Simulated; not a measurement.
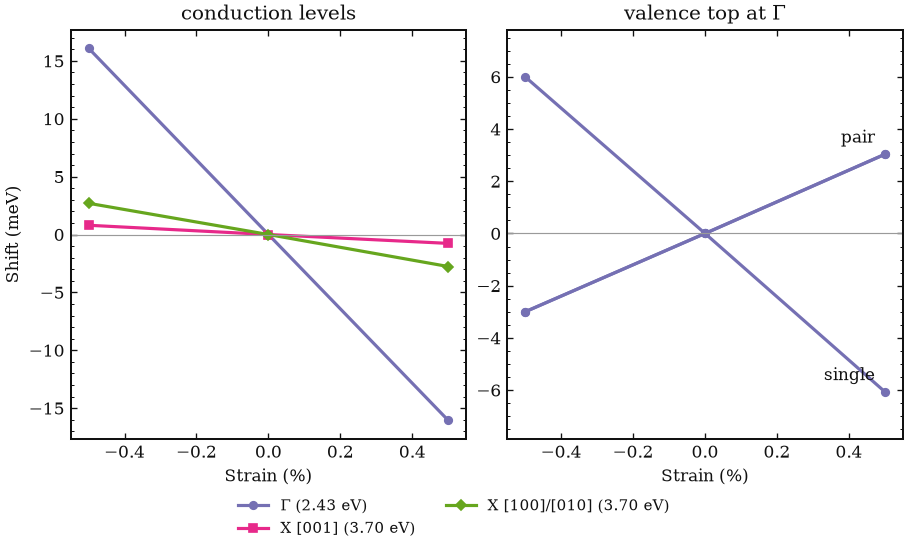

Shifts of the lowest conduction level at the points named, against the centre of the valence top at Γ (unstrained energies in the legend), and the splitting of that top about its centre. Directions are on the cubic axes.

System: antifluorite-type Na$_{2}$S, space group Fm-3m, 3 atoms in the primitive cell, in a cell relaxed beforehand; cubic a = 6.501 Å. Here the cell is stretched along z by ±0.5 %, with x and y held, and the atoms are carried along without relaxing. PBEsol, built-in PAW set, no spin polarisation, no spin-orbit coupling, 6×6×6 k mesh, 420 eV cutoff, fixed occupations.

### How fast does each conduction level move?

For each 1 % of strain: −32 meV at Γ, −2 meV at X [001] and −5 meV at X [100]/[010].

### What shear deformation potential follows for the X levels?

For the X levels E[001] − E[100] = Ξu (εzz − εxx), and the splitting is +4 meV for 1 %, so Ξu = 0.4 eV.

### How does the valence top split?

The threefold valence top splits at 18 meV for each 1 % of strain; under tension the single level lies below the pair. With E(single) − E(pair) = 3b (εzz − εxx), b = −0.60 eV.

The PAW data sets were made with another functional. LDA, GGA and most meta-GGA functionals understate gaps. Spin-orbit coupling, left out here, splits this threefold top even without strain.

Timing: 3 timed runs behind this (inputs of 3 atoms) took 0.46 to 0.62 s of wall time each, on 2 threads of AMD EPYC 9R45 (Zen 5). Launch command: `dft run input.yaml --threads 2 --pin off --max-ram 6144MiB --backend cpu --events-out ev --progress --plain --runs-dir out`. The hosts were shared, so the times are rough. The program was a development build.
